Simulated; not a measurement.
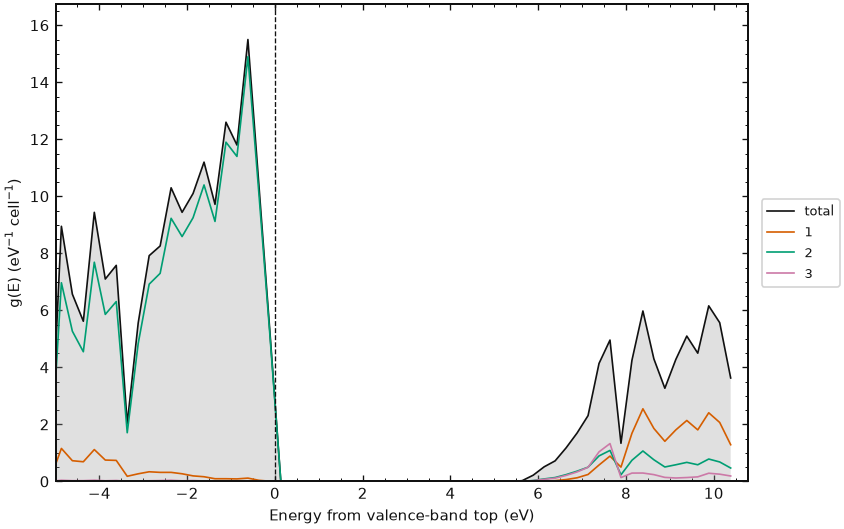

Density of states. Energies are counted from the top of the valence band. The partial curves are projected on Löwdin-orthogonalised atomic shells.

Calculation on Li2BeSiO4, space group Pc (No. 7), 16 atoms in the cell; a = 4.71 Å, b = 4.99 Å, c = 6.17 Å, α = 90.00°, β = 90.33°, γ = 90.00°.

Computed with an electronic-structure code: DFT with r2SCAN, PAW plane waves, no spin polarisation, 5×5×4 k mesh, 500 eV cutoff, Fermi-Dirac smearing of 0.042 eV.

Q: The numbered curves are projections. Which is which? The candidates: O 2p, Si 3p, Si 3s.

A: 1 is Si 3p; 2 is O 2p; 3 is Si 3s.

Q: Metal or insulator, going by the density of states?

A: There is a gap; over the k points computed it is 5.51 eV.

The atoms aren't at rest in this cell (largest force 7.9 eV/Å), so the relaxed material can differ.

Time and hardware: the run behind this (16 atoms in its input) took 4.4 min (wall time) on one thread (processor not recorded). The program was a development build.
